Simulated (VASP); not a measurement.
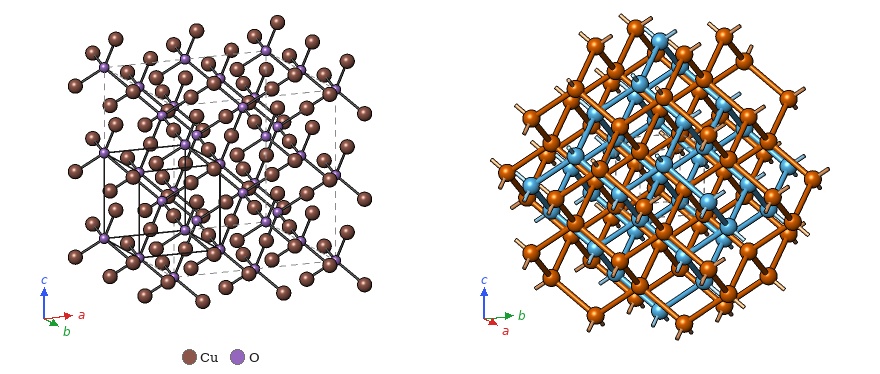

Left: the structure. Right: its underlying net. Colours tell the separate nets apart. Edges to nodes outside the piece are drawn as stubs.

The compound is Cu2O (space group Pn-3m, No. 224), taken as the geometry relaxed with VASP Kohn-Sham DFT of a periodic cell, PBE, VASP PAW PBE potentials, recommended (VASP 6.6.1).

Bonds are taken as Cu–O below 2.1 Å. The graph is simplified in the usual way: terminal and isolated atoms are pruned, two-connected atoms become edges.

The result is a uninodal 4-connected, three-periodic net: O is a 4-connected node. Cu becomes part of the edges. It is the dia net, known from diamond, zinc blende and cristobalite. Two identical nets interpenetrate without a bond between them.

```json
{"node": "O", "links": "4", "point symbol": "6⁶", "coordination sequence": "4 12 24 42 64 92"}
```

Cost: the PBE cell relaxation behind this (6 atoms in its input) took 2.6 min of wall time on one MPI rank of Intel Xeon Platinum 8559C (Emerald Rapids). The command was `mpirun -np 1 vasp_std > vasp.out`. The host was shared with other jobs, which can slow a run.
